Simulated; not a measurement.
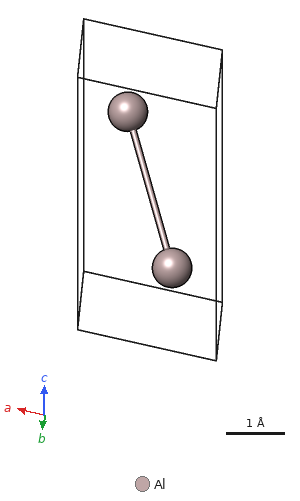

Phonons of crystalline Al at 1.02 times its rest volume, at the zone centre. The picture is a ball-and-stick view of the cell of the calculation, seen from a free direction.

All numbers below come from DFT LDA, scalar-relativistic, plane waves, PAW.

Input
```yaml
crystal:
  lattice:
    - [2.8351802029, 0.0, 0.0]
    - [-1.4175901014, 2.45533808, 0.0]
    - [0.0, 0.0, 4.675682384]
  atoms:
    - { symbol: Al, position: [0.6666666667, 0.3333333333, 0.75] }
    - { symbol: Al, position: [0.3333333333, 0.6666666667, 0.25] }
basis:
  ecutwfc: 420
kpoints:
  mp_grid: { grid: [18, 18, 10] }
hamiltonian:
  xc: lda
scf:
  occupations: { method: fermi_dirac, width: 0.15 }
output:
  eigenvalues: true
phonons:
  method: dfpt
  eigenvectors: true
```

Command:
```bash
dft run input.yaml --threads 1 --pin off --max-ram 3072MiB --backend cpu --events-out ev --progress --plain --runs-dir out
```

The frequencies depend somewhat on the k-mesh and the smearing.

### List the optical modes.

The calculation's cell holds 2 atoms, so there are 3 optical modes, in 2 levels. The optical modes span E₂g + B₁g. No level is unstable.

| level | symmetry | frequency (cm⁻¹) | activity |
| --- | --- | --- | --- |
| 1 | E₂g | 139 | Raman-active |
| 2 | B₁g | 299 | silent |

The modes drawn as arrows (one member of each degenerate set):

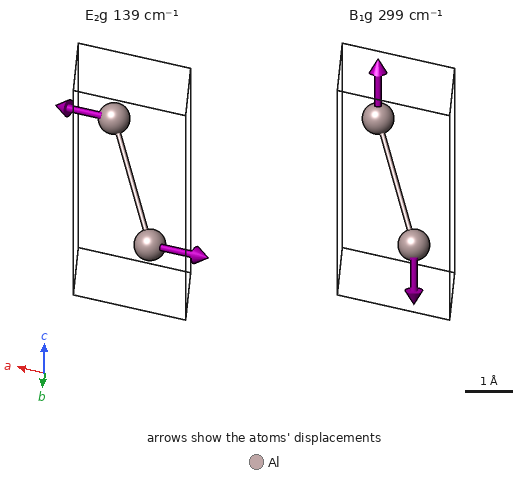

Cost: the LDA phonon run behind this took 13 s on one thread of Intel Xeon 6975P-C (Granite Rapids), with a peak memory of 0.68 GiB. The host was shared, and the program was a development build.
